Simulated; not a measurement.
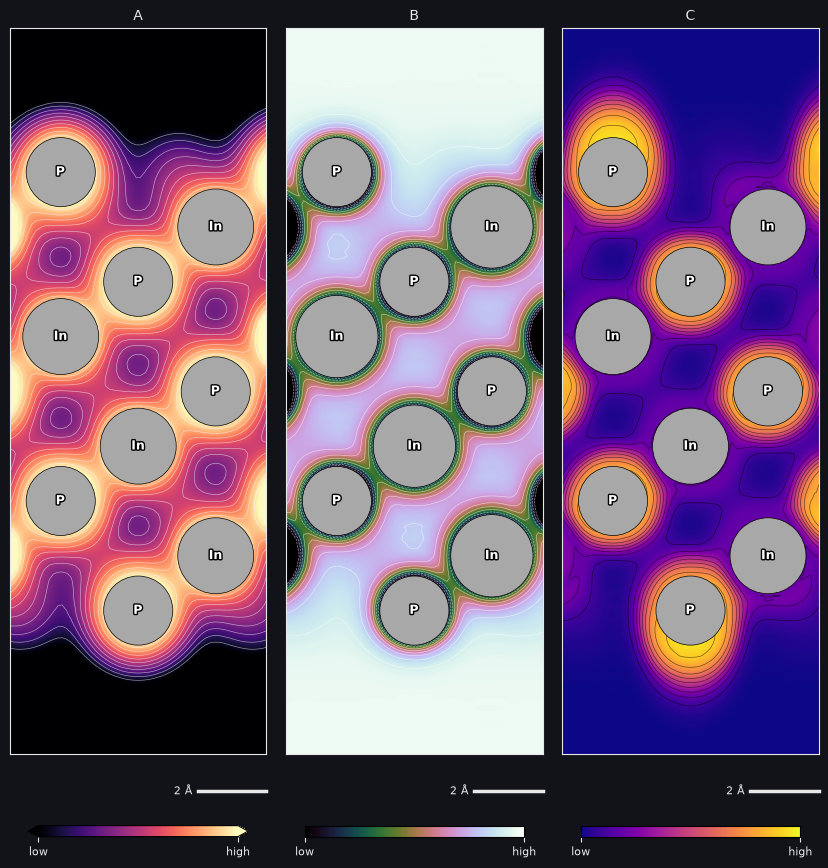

In₄P₅ (slab): 3 fields on the (110) plane of the calculation cell, a cut from vacuum to vacuum, with unlabelled colour scales. Grey discs cover the atomic cores.

Not relaxed (largest force component 0.8 eV/Å); computed without spin polarisation.

The calculation used DFT PBE, scalar-relativistic, plane waves, PAW.

The panels show electron localisation function, electrostatic potential energy of an electron and valence pseudo-density in some order. Assign them.

Answer. Panel A: valence pseudo-density. Panel B: electrostatic potential energy of an electron (low next to the atoms, rising into the space between them). Panel C: electron localisation function. From the grid: In–P (2.77 Å): ρ is about 0.29 e/Å³ halfway; the ELF peaks at about 0.85 in the valence shell of P, 0.9 Å from its nucleus, and drops to about 0.20 between the two atoms.

Timing: the PBE single point behind this (9 atoms in its input) needed 27 s (wall time) on one thread of Intel Xeon Platinum 8375C (Ice Lake), with a peak memory of 0.6 GiB. The host was shared, and the program was a development build.
